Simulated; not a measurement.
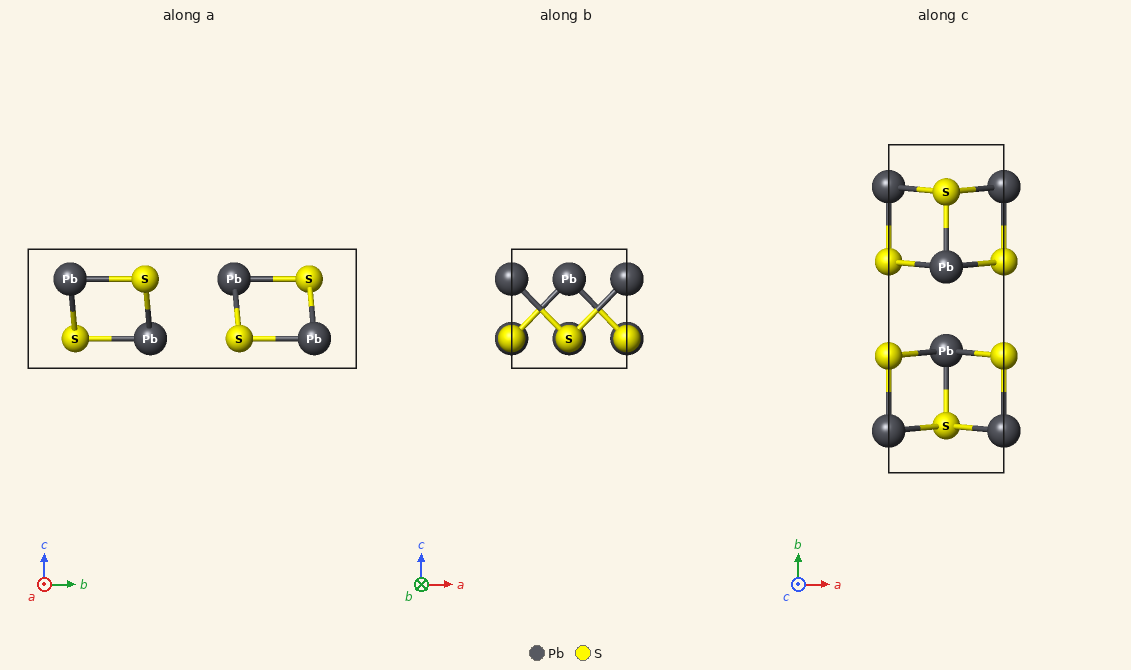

Shown here is a ball-and-stick view of the crystal, taken along the a axis, along the b axis and along the c axis. The conventional unit cell is outlined; an atom on or near a face, edge or corner is repeated at each equivalent position.

Cell parameters: a = 4.127 Å, b = 11.739 Å, c = 4.260 Å, α = 90.00°, β = 90.00°, γ = 90.00°.

**Find the formula by counting the atoms in the cell.**

PbS. The cell holds 4 Pb, 4 S, counting shared atoms by their share.

**What are the crystal system and the lattice centring?**

Base-centred orthorhombic.

**Which space group describes the structure?**

Cmcm (No. 63), with Pb on 4c and S on 4c.

**What kind of network do the bonds form?**

The contacts within bonding distance build PbS layers parallel to (010).

Starting structure: a structure listed in the Materials Project. Earlier steps of the study may have refined or changed the cell and positions. A calculation with the program used it as input.

Cost: the run behind this (4 atoms in its input) took 23 min of wall time on 2 threads of Arm Neoverse V1, with a peak memory of 2 GiB. Command: `dft run input.yaml --threads 2 --pin off --max-ram 3686MiB --backend cpu --events-out ev --progress --plain --runs-dir out`. The host was shared, and the program was a development build.
